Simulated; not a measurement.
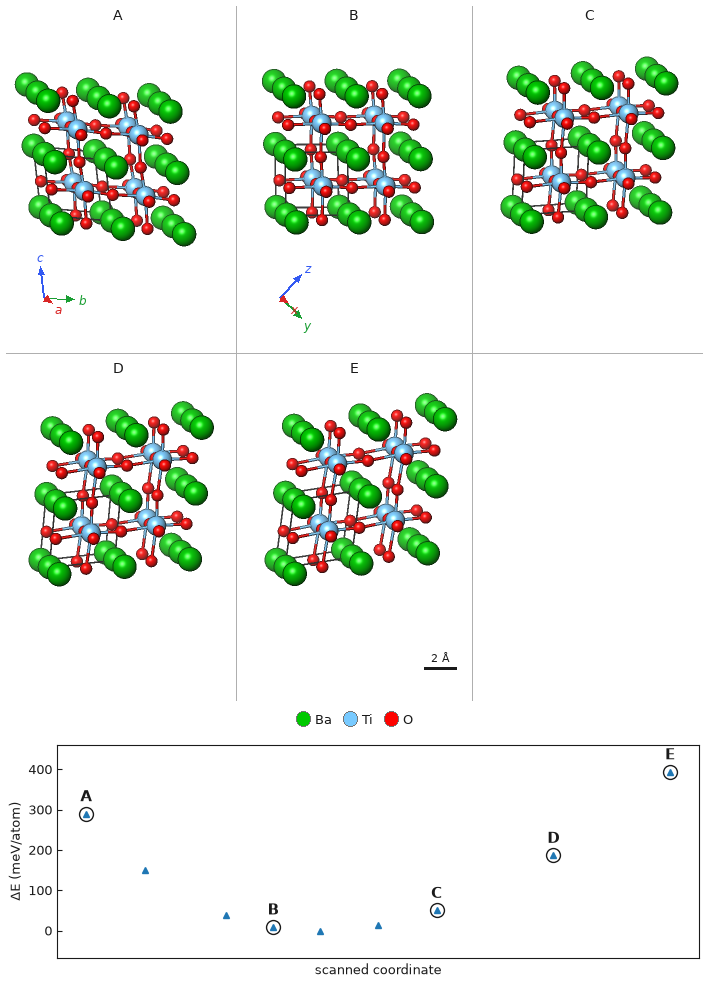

A scan of solid BaTiO3 (Amm2) along one coordinate. x, y and z are the Cartesian axes of the input. A ball-and-stick model of the cell of the calculation, repeated 2 × 2 × 2 with one cell outlined, seen along the a axis, with a slight tilt.

Theory: DFT PBE+U, scalar-relativistic, plane waves, PAW. Settings: plane-wave cutoff 420 eV; k-point mesh 6 × 6 × 6; occupations gaussian; smearing width 0.05 eV; U Ti 4.0 eV; no spin polarisation. Energies (free energies at the smearing named) are counted from the relaxed crystal.

Question: Which coordinate changes from frame to frame?

Answer: The ratio of the cell's length along z to its lengths across, counted as 1 for the reference, is changed at fixed volume (a c/a path), with the atoms kept at their fractional coordinates. In the frames the relative ratio is 0.80 (A), 0.96 (B), 1.10 (C), 1.20 (D), 1.30 (E). The lowest computed point lies at the relative ratio 1.00 (0 meV/atom). The end points stand at 290 meV/atom (0.80) and 394 meV/atom (1.30). The distortion keeps the space group Amm2. At the relative ratio 1.30 the cell of the drawing goes a 4.008 → 3.673 Å, b 4.072 → 4.330 Å, c 4.072 → 4.330 Å, α 89.7° → 74.9°.

Timing: 9 of the runs behind this (PBE+U single point; inputs of 5 atoms) took 14 to 17 s of wall time each (median 14 s), on one thread of Arm Neoverse V2. Launch command: `dft run input.yaml --threads 1 --pin off --max-ram 2560MiB --backend cpu --events-out ev --progress --plain --runs-dir out`. The hosts were shared, so the times are rough. The program was a development build.
